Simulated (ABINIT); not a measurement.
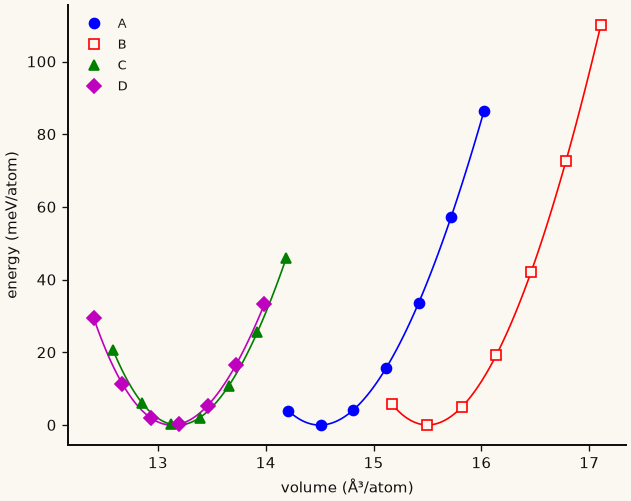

The plot gives the computed energy against volume, with one curve for each compound, for AlRh, AlRu, NbRu and TiRh (all in space group Pm-3m (No. 221)). The labels are replaced by letters.

Computed with ABINIT 10.8.3: plane-wave DFT, no spin polarisation; energies at scaled volumes of the given cell, shape and fractions fixed, counted from the fit's minimum, third-order Birch-Murnaghan fit. Level: PBEsol.

occupations Fermi–Dirac; smearing width 0.05 eV; potentials PseudoDojo NC SR PBEsol v0.4.1 standard.

Which letter stands for which compound?

Answer. A: TiRh; B: NbRu; C: AlRu; D: AlRh.

Keep in mind: pressures at fixed basis lie under the slope of the energies.

Timing: 4 timed runs behind this (PBEsol equation of state; inputs of 2 atoms) needed 3 to 8.4 min of wall time each, on one thread of various Arm Neoverse and Intel Xeon processors. The hosts were shared, so the times are rough.
